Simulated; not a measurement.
**Al2O3: a changed input and its effect**

System: Al2O3 (R-3, 10 atoms in the cell).
Method of the first run: DFT PBE, scalar-relativistic, plane waves, PAW, PAW set soft_1, no spin polarisation.

The structure derives from a Materials Project entry. Text and figures count atoms from 1; the logs count them from 0 in places.

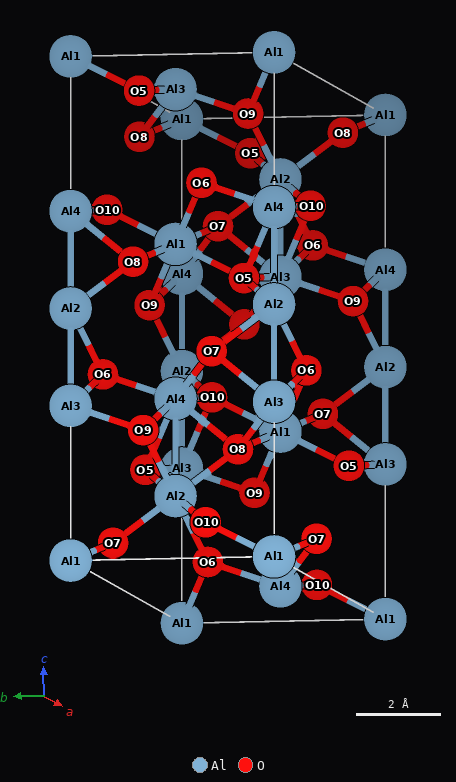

Figure 1. The structure as given in the input (ball-and-stick view of the cell 3 times as large as that of the calculation, set on its symmetry axes, seen at an oblique angle; atoms are numbered from 1 in the order of the input). An atom can appear more than once, as a periodic image.

## The input, the first run
```yaml
crystal:
  lattice:
    - [2.44865, 1.4137287367, 4.3425666667]
    - [-2.44865, 1.4137287367, 4.3425666667]
    - [0.0, -2.8274574733, 4.3425666667]
  atoms:
    - { symbol: Al, position: [0.0, 0.0, 0.0] }
    - { symbol: Al, position: [0.5, 0.5, 0.5] }
    - { symbol: Al, position: [0.6930720587, 0.6930720587, 0.6930720587] }
    - { symbol: Al, position: [0.3069279413, 0.3069279413, 0.3069279413] }
    - { symbol: O, position: [0.3962553302, 0.1076563051, 0.7204101165] }
    - { symbol: O, position: [0.8923436949, 0.2795898835, 0.6037446698] }
    - { symbol: O, position: [0.2795898835, 0.6037446698, 0.8923436949] }
    - { symbol: O, position: [0.7204101165, 0.3962553302, 0.1076563051] }
    - { symbol: O, position: [0.1076563051, 0.7204101165, 0.3962553302] }
    - { symbol: O, position: [0.6037446698, 0.8923436949, 0.2795898835] }
basis:
  ecutwfc: 520.0
kpoints:
  mp_grid: { grid: [6, 6, 6] }
hamiltonian:
  xc: pbe
  pseudopotentials: { kind: paw, paw: { folder: soft_1 } }
scf:
  occupations: { method: gaussian, width: 0.05 }
output:
  forces: true
  stress: true
  eigenvalues: true
```

Command:
```bash
dft run input.yaml --threads 2 --pin off --max-ram 4096MiB --backend cpu --events-out ev --progress --plain --runs-dir out
```

Hardware: 2 threads of Arm Neoverse N1, 98 GiB of memory available, shared host.

## Output, shortened to warnings, some set-up lines, iterations and results (the first run)
```
Basis set: ecut = 520 eV, 2417 PW (Γ), exchange–correlation on 80×80×80 points (8 copies of the dense FFT grid, shifted against one another)
Symmetry: 6 space group operations
k-points: 40 of 216
Initial density: superposition of atomic densities (chi_scale 0.1, normalization cell, long waves kept (reshape's long-wave potential 0.01 eV rms))
[...]
SCF iter   1: F=—  HF=-5572.620870 eV  |F-HF|=—  |Δ(HF+E_count)|=         —  Δρ=1.26e-1  dr2=1.39e1  ethr=3.10e-3  ⟨swp⟩=7.2  Hψ=6818  notcnv=0  defer=7
SCF iter   2: F=—  HF=-5568.999854 eV  |F-HF|=—  |Δ(HF+E_count)|=    3.62e0  Δρ=4.27e-2  dr2=9.50e-1  ethr=3.10e-3  ⟨swp⟩=3.0  Hψ=3115  notcnv=0  defer=162
SCF iter   3: F=—  HF=-5568.851065 eV  |F-HF|=—  |Δ(HF+E_count)|=   1.49e-1  Δρ=2.13e-2  dr2=2.72e-1  ethr=1.98e-3  ⟨swp⟩=2.0  Hψ=1436  notcnv=0  defer=162
SCF iter   4: F=—  HF=-5568.837037 eV  |F-HF|=—  |Δ(HF+E_count)|=   1.40e-2  Δρ=1.75e-3  dr2=2.10e-3  ethr=5.68e-4  ⟨swp⟩=3.0  Hψ=2289  notcnv=0  defer=162
SCF iter   5: F=—  HF=-5568.839667 eV  |F-HF|=—  |Δ(HF+E_count)|=   2.63e-3  Δρ=4.17e-4  dr2=1.45e-4  ethr=4.37e-6  ⟨swp⟩=2.0  Hψ=2071  notcnv=0  defer=82
SCF iter   6: F=—  HF=-5568.839851 eV  |F-HF|=—  |Δ(HF+E_count)|=   1.83e-4  Δρ=8.33e-5  dr2=7.54e-6  ethr=3.02e-7  ⟨swp⟩=2.0  Hψ=1992  notcnv=0  defer=82
SCF iter   7: F=—  HF=-5568.839855 eV  |F-HF|=—  |Δ(HF+E_count)|=   3.82e-6  Δρ=1.96e-5  dr2=3.07e-7  ethr=1.57e-8  ⟨swp⟩=2.0  Hψ=2185  notcnv=0  defer=82
SCF iter   8: F=-5568.839855 eV  HF=-5568.839855 eV  |F-HF|=4.73e-9  |Δ(HF+E_count)|=   1.08e-7  Δρ=2.32e-6  dr2=3.99e-9  ethr=2.08e-10  ⟨swp⟩=13.9  Hψ=6886  notcnv=0
SCF 1 converged in 8 iterations: F = -5568.839855 eV  dr2 = 3.99e-9
SCF converged after 8 iterations
Free energy (F): -5568.839855 eV
Harris-Foulkes:  -5568.839855 eV  (|F-HF|=4.73e-9)
Internal energy: -5568.839855 eV  (E = F + TS)
E sigma→0 (E₀):  -5568.839855 eV
Fermi energy:    9.793474 eV
--- Per-component energies (eV) ---
  E_band       = 27.758616
  E_kinetic    = 1138.354653
  E_local      = -2129.058953  (includes V_loc(G=0)·N_el)
  E_nonlocal   = 351.248461
  E_hartree    = 812.818126
  E_xc         = -591.459111
  E_vxc        = -680.001878  (∫ρ·V_xc dr)
  E_paw        = -2857.522874  (= ΣΔE_a)
  E_vpaw       = -278.421782  (= ΣTr[D̂ρ^β])
  E_aug_tail   = 0.001303  (compensation charges beyond the density's cutoff)
  E_ewald      = -2293.221460
  E_smearing   = -0.000000  (= −TS)
  E_closure    = 0.000000  (closes the sum)
  Σ components = -5568.839855   (vs F -5568.839855, Δ=0.00e0)
--- Forces (eV/Å), atoms counted from 1 ---
  atom   1  Al     0.00000000     0.00000000     0.00000000
  atom   2  Al    -0.00000000     0.00000000    -0.00000000
  atom   3  Al     0.00000000     0.00000000     0.51850409
  atom   4  Al    -0.00000000    -0.00000000    -0.51850409
  atom   5  O     -0.05640992     0.05429789     0.31774341
  atom   6  O     -0.07522831    -0.02170348    -0.31774341
  atom   7  O      0.01881839     0.07600137    -0.31774341
  atom   8  O     -0.01881839    -0.07600137     0.31774341
  atom   9  O      0.07522831     0.02170348     0.31774341
  atom  10  O      0.05640992    -0.05429789    -0.31774341
  max |Σ_I F_I| component: 1.39e-17 eV/Å
--- Stress (GPa, compression-positive) ---
       -2.413818      -0.000004      -0.000000
        0.000004      -2.413818       0.000000
       -0.000000       0.000000      15.826001
  P = ⅓ Tr σ = 3.6661 GPa (36.661 kbar)
```

The input of the second run differs as follows (lines with − go, lines with + come):
```diff
-basis:
-  ecutwfc: 520.0
+  dispersion: d3bj
```

Predict how the results change.

The total energies belong to different models, so their difference says nothing on which is more stable or more accurate. The pressure goes from 3.67 to −0.42 GPa. The number of SCF iterations is the same. The plane waves at Γ go from 2417 to 1779.

## Output, shortened to warnings, some set-up lines, iterations and results (the second run)
```
Basis set: ecut = 420 eV, 1779 PW (Γ), exchange–correlation on 72×72×72 points (8 copies of the dense FFT grid, shifted against one another)
Symmetry: 6 space group operations
k-points: 40 of 216
Initial density: superposition of atomic densities (chi_scale 0.1, normalization cell, long waves kept (reshape's long-wave potential 0.01 eV rms))
[...]
SCF iter   1: F=—  HF=-5574.819081 eV  |F-HF|=—  |Δ(HF+E_count)|=         —  Δρ=1.26e-1  dr2=1.39e1  ethr=3.10e-3  ⟨swp⟩=7.1  Hψ=6769  notcnv=0  defer=12
SCF iter   2: F=—  HF=-5571.199428 eV  |F-HF|=—  |Δ(HF+E_count)|=    3.62e0  Δρ=4.27e-2  dr2=9.51e-1  ethr=3.10e-3  ⟨swp⟩=3.0  Hψ=3111  notcnv=0  defer=162
SCF iter   3: F=—  HF=-5571.049627 eV  |F-HF|=—  |Δ(HF+E_count)|=   1.50e-1  Δρ=2.13e-2  dr2=2.73e-1  ethr=1.98e-3  ⟨swp⟩=2.0  Hψ=1435  notcnv=0  defer=162
SCF iter   4: F=—  HF=-5571.035015 eV  |F-HF|=—  |Δ(HF+E_count)|=   1.46e-2  Δρ=1.73e-3  dr2=2.07e-3  ethr=5.68e-4  ⟨swp⟩=3.0  Hψ=2268  notcnv=0  defer=162
SCF iter   5: F=—  HF=-5571.037628 eV  |F-HF|=—  |Δ(HF+E_count)|=   2.61e-3  Δρ=4.15e-4  dr2=1.44e-4  ethr=4.31e-6  ⟨swp⟩=2.0  Hψ=2075  notcnv=0  defer=82
SCF iter   6: F=—  HF=-5571.037809 eV  |F-HF|=—  |Δ(HF+E_count)|=   1.81e-4  Δρ=8.31e-5  dr2=7.43e-6  ethr=2.99e-7  ⟨swp⟩=2.0  Hψ=1986  notcnv=0  defer=82
SCF iter   7: F=—  HF=-5571.037806 eV  |F-HF|=—  |Δ(HF+E_count)|=   2.48e-6  Δρ=1.94e-5  dr2=3.01e-7  ethr=1.55e-8  ⟨swp⟩=2.0  Hψ=2174  notcnv=0  defer=82
SCF iter   8: F=-5571.037806 eV  HF=-5571.037806 eV  |F-HF|=4.51e-9  |Δ(HF+E_count)|=   1.15e-7  Δρ=2.25e-6  dr2=3.80e-9  ethr=2.08e-10  ⟨swp⟩=12.9  Hψ=6549  notcnv=0
SCF 1 converged in 8 iterations: F = -5571.037806 eV  dr2 = 3.80e-9
SCF converged after 8 iterations
Free energy (F): -5571.037806 eV
Harris-Foulkes:  -5571.037806 eV  (|F-HF|=4.51e-9)
Internal energy: -5571.037806 eV  (E = F + TS)
E sigma→0 (E₀):  -5571.037806 eV
Fermi energy:    9.792959 eV
--- Per-component energies (eV) ---
  E_band       = 27.743889
  E_kinetic    = 1139.064617
  E_local      = -2129.158440  (includes V_loc(G=0)·N_el)
  E_nonlocal   = 350.639562
  E_hartree    = 812.827622
  E_xc         = -591.640371
  E_vxc        = -680.235816  (∫ρ·V_xc dr)
  E_paw        = -2857.338715  (= ΣΔE_a)
  E_vpaw       = -278.226612  (= ΣTr[D̂ρ^β])
  E_aug_tail   = 0.004708  (compensation charges beyond the density's cutoff)
  E_ewald      = -2293.221460
  E_disp       = -2.215330  (pairwise vdW)
  E_smearing   = -0.000000  (= −TS)
  E_closure    = -0.000000  (closes the sum)
  Σ components = -5571.037806   (vs F -5571.037806, Δ=0.00e0)
--- Forces (eV/Å), atoms counted from 1 ---
  atom   1  Al     0.00000000     0.00000000     0.00000000
  atom   2  Al    -0.00000000     0.00000000    -0.00000000
  atom   3  Al     0.00000000     0.00000000     0.52688366
  atom   4  Al    -0.00000000    -0.00000000    -0.52688366
  atom   5  O     -0.05299155     0.04981224     0.32412619
  atom   6  O     -0.06963444    -0.02098591    -0.32412619
  atom   7  O      0.01664289     0.07079815    -0.32412619
  atom   8  O     -0.01664289    -0.07079815     0.32412619
  atom   9  O      0.06963444     0.02098591     0.32412619
  atom  10  O      0.05299155    -0.04981224    -0.32412619
  max |Σ_I F_I| component: 6.94e-18 eV/Å
--- Stress (GPa, compression-positive) ---
       -6.476727      -0.000004      -0.000000
        0.000004      -6.476727       0.000000
       -0.000000       0.000000      11.688590
  P = ⅓ Tr σ = -0.4216 GPa (-4.216 kbar)
```

## The two runs side by side

| quantity | the first run | the second run |
| --- | --- | --- |
| outcome | converged | converged |
| free energy per atom (eV) | −556.8840 | −557.1038 |
| gap on the mesh (eV) | 5.57 | 5.57 |
| pressure (GPa) | 3.67 | −0.42 |
| largest force (eV/Å) | 0.519 | 0.527 |
| SCF iterations | 8 | 8 |
| irreducible k-points | 40 | 40 |
| plane waves at Γ | 2417 | 1779 |
| wall time (shared host) | 11 s | 8 s |
